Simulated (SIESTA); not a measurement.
**Energy of SrCl₂ along an even scaling of the cell**

System: SrCl₂ (Fm-3m, 3 atoms in the cell).
Method: Kohn-Sham DFT of a periodic cell, PBE, PseudoDojo 0.4 standard, converted to PSML, no spin polarisation (SIESTA 5.4.2).

The 7 runs differ only in the geometry, by an even scaling of the cell at fixed fractional positions. The structure derives from an entry of the Crystallography Open Database.

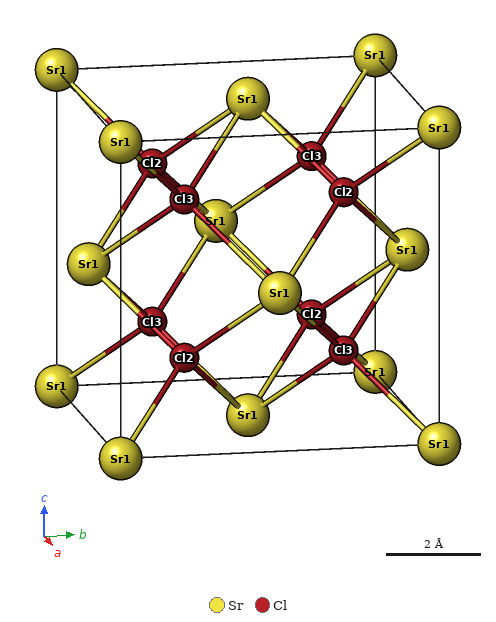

Figure 1. The structure of run 4 (ball-and-stick view of the cell 4 times as large as that of the calculation, set on its symmetry axes, seen slightly off an axis; atoms are numbered from 1 in the order of the input). An atom can appear more than once, as a periodic image.

### Input of run 4
```
SystemName                      SrCl2
SystemLabel                     SrCl2
NumberOfSpecies                 2
NumberOfAtoms                   3
%block ChemicalSpeciesLabel
  1  38 Sr
  2  17 Cl
%endblock ChemicalSpeciesLabel

LatticeConstant                 1.0 Ang
%block LatticeVectors
     0.0000000000     3.4883500000     3.4883500000
     3.4883500000     0.0000000000     3.4883500000
     3.4883500000     3.4883500000     0.0000000000
%endblock LatticeVectors
AtomicCoordinatesFormat         Fractional
%block AtomicCoordinatesAndAtomicSpecies
     0.0000000000     0.0000000000     0.0000000000  1  Sr
     0.7500000000     0.7500000000     0.7500000000  2  Cl
     0.2500000000     0.2500000000     0.2500000000  2  Cl
%endblock AtomicCoordinatesAndAtomicSpecies

%block kgrid.MonkhorstPack
    7   0   0  0.0
    0   7   0  0.0
    0   0   7  0.0
%endblock kgrid.MonkhorstPack
XC.Functional                   GGA
XC.Authors                      PBE
PAO.BasisSize                   DZP
PAO.EnergyShift                 0.003 Ry
Mesh.Cutoff                     800 Ry
OccupationFunction              FD
ElectronicTemperature           0.05 eV
MaxSCFIterations                120
SCF.MustConverge                false
SCF.Mixer.Method                Pulay
SCF.Mixer.Weight                0.25
SCF.Mixer.History               8
SCF.DM.Tolerance                5.0e-05
SCF.H.Tolerance                 1.0e-03 eV
WriteForces                     true
Charge.Mulliken                 end
Charge.Hirshfeld                end
Charge.Voronoi                  end
SaveRho                         true
SaveElectrostaticPotential      true
%block PAO.Basis
  Sr 5
  n=4 0 2
    3.897 0.000
  n=5 0 2
    9.500 0.000
  n=4 1 2
    4.631 0.000
  n=5 1 1
    9.500
  n=4 2 1
    7.000
%endblock PAO.Basis
```

Command:
```bash
siesta < SrCl2.fdf > SrCl2.out 2>&1
```

Run 6 has the same physical settings and fractional positions; its lattice vectors (Å) are:
```
   0.000000    3.534255    3.534255
   3.534255    0.000000    3.534255
   3.534255    3.534255    0.000000
```

### Results, with one run withheld

```csv
run,volume per atom (Å³),"free energy per atom, from the lowest run given (meV)",pressure (GPa),gap on the mesh (eV)
1,26.601,30.05,4.08,5.63
2,27.167,17.52,3.03,5.65
3,27.733,8.61,2.05,5.58
4,28.299,2.88,1.21,5.50
5,28.865,0.00,0.43,5.41
6,29.431,?,?,?
7,29.997,1.87,−0.90,5.25
```

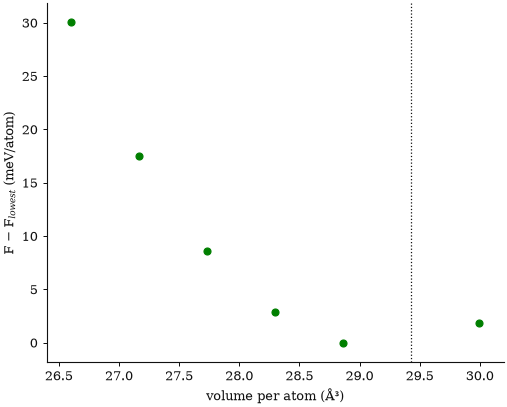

Figure 2. Free energy per atom of the runs given; the dotted line marks run 6.

What should run 6 give?

A cubic polynomial in V^(−2/3) (the Birch–Murnaghan form), fitted to the 6 runs given, misses them by at most 0.02 meV per atom. With x = V^(−2/3) − 0.10826 Å⁻², it reads F = 4.7852 + 3720.6 x + 6.671e+05 x² + 1.1068e+06 x³ (meV per atom). At run 6 it gives −0.23 meV per atom, and the run itself gives −0.25. The slope of the fit gives a pressure −dF/dV of −0.27 GPa there, and the run prints −0.27 GPa. The fit has its minimum at 29.202 Å³ per atom, where V d²F/dV² gives 35.7 GPa: the bulk modulus at this level, since symmetry fixes the shape and the positions. The gap on the mesh lies between 5.25 eV (run 7) and 5.65 eV (run 2); run 6 has 5.33 eV. These are gaps of this functional on this mesh, which can miss the band edges; they aren't the measured gap.

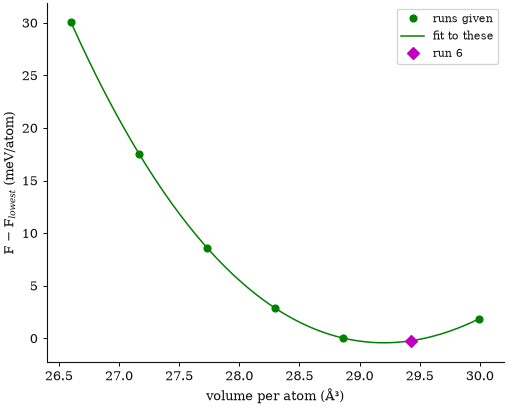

Figure 3. The fit and the withheld run.

### Some lines of the output (run 6)
```
[...]
outcell: Cell volume (Ang**3)        :     88.2924
stepf: Fermi-Dirac step function
siesta: Etot    =     -1830.813311
siesta: FreeEng =     -1830.813311
        iscf     Eharris(eV)        E_KS(eV)     FreeEng(eV)     dDmax    Ef(eV) dHmax(eV)
siesta: E_KS(eV) =            -1831.0500
siesta: E_KS - E_eggbox =     -1831.0500
siesta: Etot    =     -1831.049986
siesta: FreeEng =     -1831.049986
siesta:         Fermi =      -4.519219
siesta: Cell volume =         88.292435 Ang**3
    Orbital volume contribution        =           2.913437 eV
```

Notes: Points of doubt noted for this run: mulliken charges of long orbitals. With a small basis of atomic orbitals these values can differ much from converged plane-wave results.

Run times: 7 timed runs behind this (PBE single point; inputs of 3 atoms) took 32 to 38 s of wall time each (median 36 s), on one thread of Arm Neoverse V1. The hosts were shared with other jobs, which can slow a run.
